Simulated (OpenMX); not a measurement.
# A series of single points on SbAs

System: SbAs (R3m, 2 atoms in the cell).
Method: Kohn-Sham DFT of a periodic cell, PBE, OpenMX 2013 PBE set, no spin polarisation (OpenMX 3.8.5).

The 7 runs differ only in the geometry, by an even scaling of the cell at fixed fractional positions. The structure derives from a Materials Project entry.

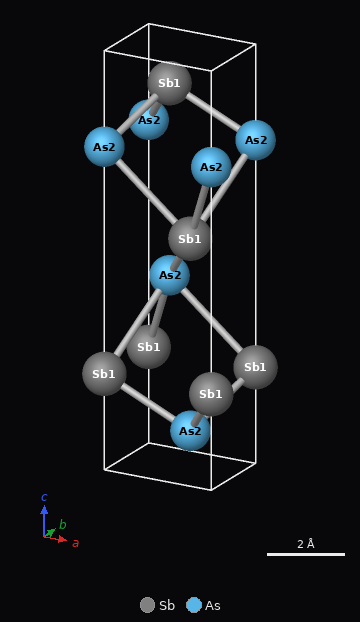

Figure 1. The structure of run 4 (ball-and-stick view of the cell 3 times as large as that of the calculation, set on its symmetry axes, seen slightly off an axis; atoms are numbered from 1 in the order of the input).

**Input of run 4**
```
System.CurrrentDirectory             ./
System.Name                          SbAs
DATA.PATH                            ./DFT_DATA13
level.of.stdout                      1
level.of.fileout                     1
Species.Number                       2
<Definition.of.Atomic.Species
  Sb  Sb7.0-s3p2d2           Sb_PBE13
  As  As7.0-s3p2d2           As_PBE13
Definition.of.Atomic.Species>

Atoms.Number                         2
Atoms.SpeciesAndCoordinates.Unit     FRAC
<Atoms.SpeciesAndCoordinates
    1  Sb    0.7709015900    0.7709015900    0.7709015900   7.500  7.500
    2  As    0.2291004100    0.2291004100    0.2291004100   7.500  7.500
Atoms.SpeciesAndCoordinates>

Atoms.UnitVectors.Unit               Ang
<Atoms.UnitVectors
     2.0327141219    1.1735880455    3.7165943000
    -2.0327141219    1.1735880455    3.7165943000
     0.0000000000   -2.3471760909    3.7165943000
Atoms.UnitVectors>

scf.XcType                           GGA-PBE
scf.SpinPolarization                 off
scf.ElectronicTemperature            580.226
scf.energycutoff                     500.0
scf.maxIter                          100
scf.EigenvalueSolver                 band
scf.Kgrid                            9 9 9
scf.Mixing.Type                      rmm-diisk
scf.Init.Mixing.Weight               0.05
scf.Min.Mixing.Weight                0.001
scf.Max.Mixing.Weight                0.3
scf.Mixing.History                   25
scf.Mixing.StartPulay                8
scf.criterion                        1.0e-8
scf.stress.tensor                    on
MD.Type                              nomd
```

Command:
```bash
openmx SbAs.dat -nt 1 > SbAs.std
```

Lattice vectors (Å) and fractional positions of run 4:
```
   2.032714    1.173588    3.716594
  -2.032714    1.173588    3.716594
   0.000000   -2.347176    3.716594
Sb  0.770902  0.770902  0.770902
As  0.229100  0.229100  0.229100
```

Run 5 has the same physical settings and fractional positions; its lattice vectors (Å) are:
```
   2.046176    1.181360    3.741208
  -2.046176    1.181360    3.741208
   0.000000   -2.362721    3.741208
```

**Results, with one run withheld**

| run | volume per atom (Å³) | free energy per atom, from the lowest run given (meV) | gap on the mesh (eV) |
| --- | --- | --- | --- |
| 1 | 25.003 | 70.58 | 0.06 |
| 2 | 25.535 | 46.11 | 0.06 |
| 3 | 26.067 | 27.53 | 0.05 |
| 4 | 26.599 | 14.14 | 0.05 |
| 5 | 27.131 | ? | ? |
| 6 | 27.663 | 0.71 | 0.05 |
| 7 | 28.194 | 0.00 | 0.05 |

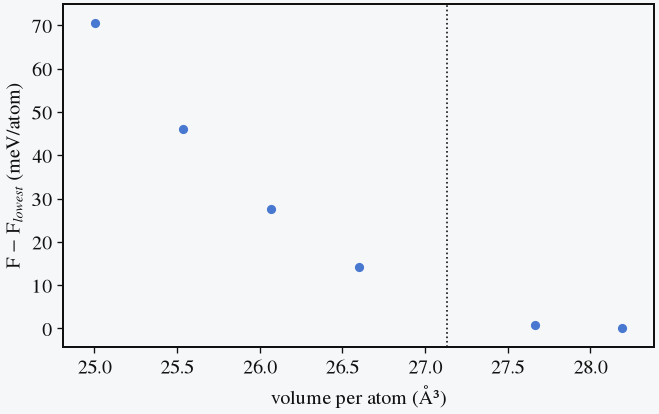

Figure 2. Free energy per atom of the runs given; the dotted line marks run 5.

What should run 5 give?

A cubic polynomial in V^(−2/3) (the Birch–Murnaghan form), fitted to the 6 runs given, misses them by at most 0.05 meV per atom. With x = V^(−2/3) − 0.11259 Å⁻², it reads F = 16.906 + 8064.5 x + 9.6204e+05 x² + 2.2225e+06 x³ (meV per atom). At run 5 it gives 5.32 meV per atom, and the run itself gives 5.27. The fit has its minimum at 28.044 Å³ per atom, where V d²F/dV² gives 55.6 GPa. Cell shape and fractional positions are held, so this is the stiffness under even scaling; the relaxed bulk modulus wasn't computed.

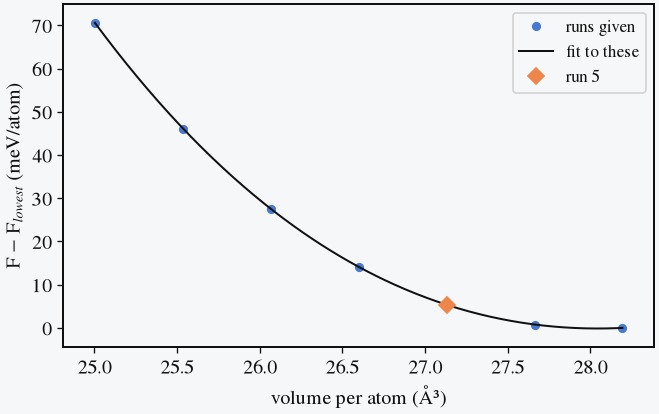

Figure 3. The fit and the withheld run.

**Some lines of the output (run 5)**
```
[...]
  Cell_Volume =    366.171945350382 (Bohr^3)
        Total energy (Hartree) at MD = 1
   kloop=0
   kloop=1
   kloop=364
```

Notes: Points of doubt noted for this run: few d functions beyond semicore. With a small basis of atomic orbitals these values can differ much from converged plane-wave results.

Timing: 7 timed runs behind this (PBE single point; inputs of 2 atoms) took 69 to 80 s of wall time each (median 75 s), on one thread of Arm Neoverse V1. The hosts were shared with other jobs.
